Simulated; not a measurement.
**A series of single points on ZnSe**

System: ZnSe (F-43m, 2 atoms in the cell).
Method: Kohn-Sham DFT of a periodic cell, PBE with D4, built-in PAW, no spin polarisation.

The 7 runs differ only in the geometry, by an even scaling of the cell at fixed fractional positions. The structure derives from an entry of the Crystallography Open Database.

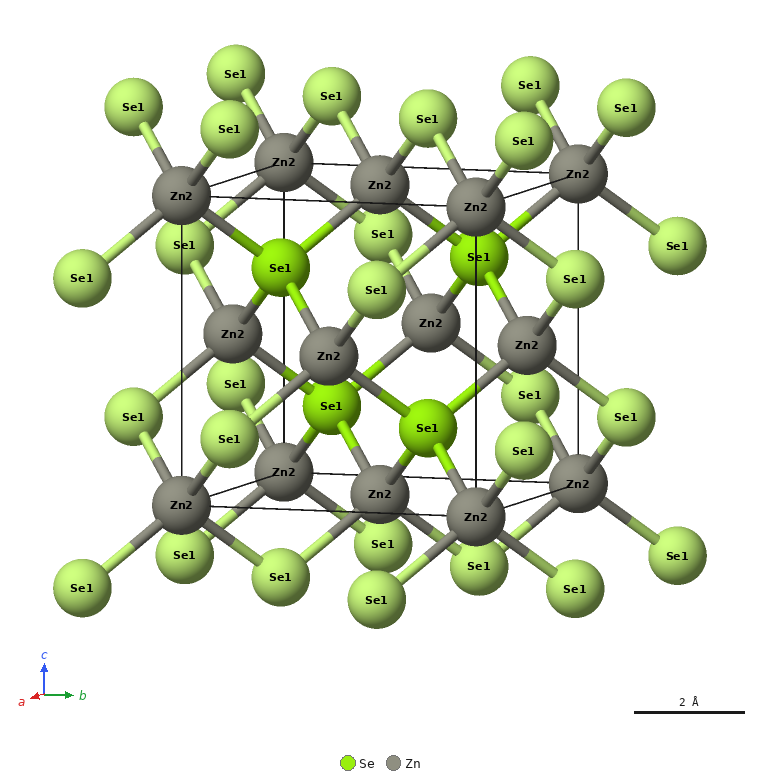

Figure 1. The structure of run 4 (ball-and-stick view of the cell 4 times as large as that of the calculation, set on its symmetry axes, seen slightly off an axis; neighbours outside the cell are drawn fainter; atoms are numbered from 1 in the order of the input).

## Input of run 4
```yaml
crystal:
  lattice:
    - [0.0, 2.8338, 2.8338]
    - [2.8338, 0.0, 2.8338]
    - [2.8338, 2.8338, 0.0]
  atoms:
    - { symbol: Se, position: [0.75, 0.75, 0.75] }
    - { symbol: Zn, position: [0.0, 0.0, 0.0] }
hamiltonian:
  xc: pbe
  pseudopotentials: { kind: paw }
  dispersion: d4
kpoints:
  mp_grid: { grid: [8, 8, 8] }
scf:
  occupations: { method: fermi_dirac, width: 0.05 }
output:
  forces: true
  stress: true
  eigenvalues: true
```

Command:
```bash
dft run input.yaml --threads 2 --pin off --max-ram 5120MiB --backend cpu --events-out ev --progress --plain --runs-dir out
```

Lattice vectors (Å) and fractional positions of run 4:
```
   0.000000    2.833800    2.833800
   2.833800    0.000000    2.833800
   2.833800    2.833800    0.000000
Se  0.750000  0.750000  0.750000
Zn  0.000000  0.000000  0.000000
```

Run 3 differs from it as follows:
```diff
-    - [0.0, 2.8338, 2.8338]
-    - [2.8338, 0.0, 2.8338]
-    - [2.8338, 2.8338, 0.0]
+    - [0.0, 2.814780635, 2.814780635]
+    - [2.814780635, 0.0, 2.814780635]
+    - [2.814780635, 2.814780635, 0.0]
```

## Results, with one run withheld

| run | volume per atom (Å³) | free energy per atom, from the lowest run given (meV) | pressure (GPa) | gap on the mesh (eV) |
| --- | --- | --- | --- | --- |
| 1 | 21.391 | 15.33 | 4.13 | 1.54 |
| 2 | 21.846 | 5.97 | 2.49 | 1.45 |
| 3 | 22.301 | ? | ? | ? |
| 4 | 22.757 | 0.00 | −0.29 | 1.29 |
| 5 | 23.212 | 2.52 | −1.46 | 1.21 |
| 6 | 23.667 | 8.18 | −2.51 | 1.13 |
| 7 | 24.122 | 16.66 | −3.45 | 1.06 |

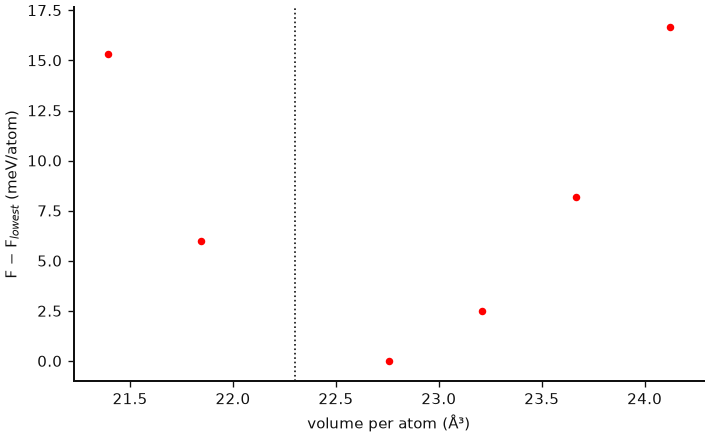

Figure 2. Free energy per atom of the runs given; the dotted line marks run 3.

What should run 3 give?

A cubic polynomial in V^(−2/3) (the Birch–Murnaghan form), fitted to the 6 runs given, misses them by under 0.01 meV per atom. With x = V^(−2/3) − 0.12437 Å⁻², it reads F = 0.094682 − 693.31 x + 6.4258e+05 x² + 1.4762e+06 x³ (meV per atom). At run 3 it gives 1.02 meV per atom, and the run itself gives 1.02. The slope of the fit gives a pressure −dF/dV of 1.02 GPa there, and the run prints 1.02 GPa. The fit has its minimum at 22.652 Å³ per atom, where V d²F/dV² gives 63.3 GPa: the bulk modulus at this level, since symmetry fixes the shape and the positions. The gap on the mesh goes, without turning, from 1.54 eV in run 1 to 1.06 eV in run 7; run 3 has 1.37 eV. These are gaps of this functional on this mesh, which can miss the band edges; they aren't the measured gap.

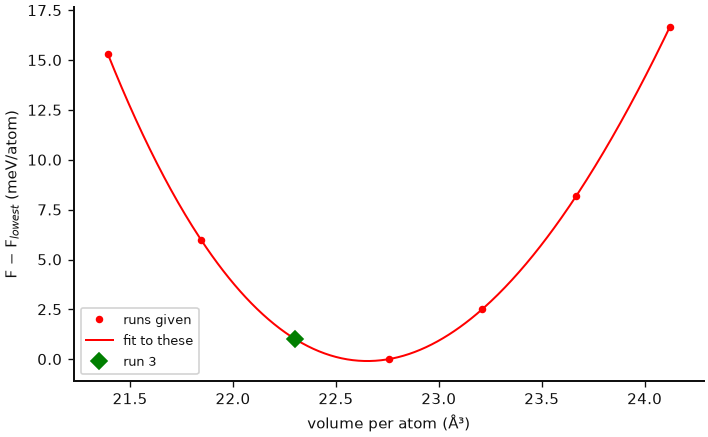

Figure 3. The fit and the withheld run.

## Output, shortened to warnings, some set-up lines, iterations and results (run 3)
```
Basis set: ecut = 420 eV, 893 PW (Γ), exchange–correlation on 54×54×54 points (8 copies of the dense FFT grid, shifted against one another)
Symmetry: 24 space group operations
k-points: 29 of 512 (time reversal used)
Initial density: superposition of atomic densities (neutral atoms: chi_scale 0, normalization atom), corrected by the library's trained network
[...]
SCF iter   1: F=—  HF=-8790.158342 eV  |F-HF|=—  |Δ(HF+E_count)|=         —  Δρ=7.92e-4  dr2=3.89e-4  ethr=1.77e-3  ⟨swp⟩=5.5  Hψ=2660  notcnv=0
SCF iter   2: F=—  HF=-8790.158211 eV  |F-HF|=—  |Δ(HF+E_count)|=   1.31e-4  Δρ=3.60e-4  dr2=3.08e-5  ethr=1.39e-6  ⟨swp⟩=2.0  Hψ=1155  notcnv=0
SCF iter   3: F=—  HF=-8790.158228 eV  |F-HF|=—  |Δ(HF+E_count)|=   1.70e-5  Δρ=1.63e-4  dr2=6.19e-6  ethr=1.10e-7  ⟨swp⟩=2.0  Hψ=802  notcnv=0
SCF iter   4: F=—  HF=-8790.158228 eV  |F-HF|=—  |Δ(HF+E_count)|=   1.97e-7  Δρ=7.67e-5  dr2=9.46e-7  ethr=2.21e-8  ⟨swp⟩=2.0  Hψ=754  notcnv=0
SCF iter   5: F=—  HF=-8790.158231 eV  |F-HF|=—  |Δ(HF+E_count)|=   2.90e-6  Δρ=1.74e-5  dr2=1.60e-7  ethr=3.38e-9  ⟨swp⟩=2.0  Hψ=928  notcnv=0
SCF iter   6: F=-8790.158231 eV  HF=-8790.158231 eV  |F-HF|=1.21e-8  |Δ(HF+E_count)|=   8.67e-8  Δρ=4.28e-6  dr2=5.47e-9  ethr=3.57e-10  ⟨swp⟩=5.8  Hψ=2443  notcnv=0
SCF 1 converged in 6 iterations: F = -8790.158231 eV  dr2 = 5.47e-9
SCF converged after 6 iterations
Free energy (F): -8790.158231 eV
Harris-Foulkes:  -8790.158231 eV  (|F-HF|=1.21e-8)
Internal energy: -8790.158231 eV  (E = F + TS)
E sigma→0 (E₀):  -8790.158231 eV
Entropy (-TS):   -0.000000 eV (-0.000 meV/atom)
Fermi energy:    7.777539 eV
--- Per-component energies (eV) ---
  E_band       = -375.225810
  E_kinetic    = 250.641823
  E_local      = -4360.460909  (includes V_loc(G=0)·N_el)
  E_nonlocal   = 18.140122
  E_hartree    = 2022.365043
  E_xc         = -241.816336
  E_vxc        = -150.710914  (∫ρ·V_xc dr)
  E_paw        = -3739.051052  (= ΣΔE_a)
  E_vpaw       = -177.564743  (= ΣTr[D̂ρ^β])
  E_aug_tail   = -0.000933  (compensation charges beyond the density's cutoff)
  E_ewald      = -2739.328152
  E_disp       = -0.647837  (pairwise vdW)
  E_smearing   = -0.000000  (= −TS)
  E_closure    = -0.000000  (closes the sum)
  Σ components = -8790.158231   (vs F -8790.158231, Δ=0.00e0)
--- Forces (eV/Å), atoms counted from 1 ---
  atom   1  Se     0.00000000    -0.00000000    -0.00000000
  atom   2  Zn    -0.00000000    -0.00000000    -0.00000000
  max |Σ_I F_I| component: 1.57e-16 eV/Å
--- Stress (GPa, compression-positive) ---
        1.024413       0.000000       0.000000
       -0.000000       1.024413       0.000000
       -0.000000       0.000000       1.024413
  P = ⅓ Tr σ = 1.0244 GPa (10.244 kbar)
```

Cost: 7 timed runs behind this (PBE+D4 single point; inputs of 2 atoms) took 5.6 to 8.7 s of wall time each (median 6.1 s), on 2 threads of Intel Xeon at 2.5 GHz (Skylake/Cascade Lake). The hosts were shared with other jobs. The program was a development build.
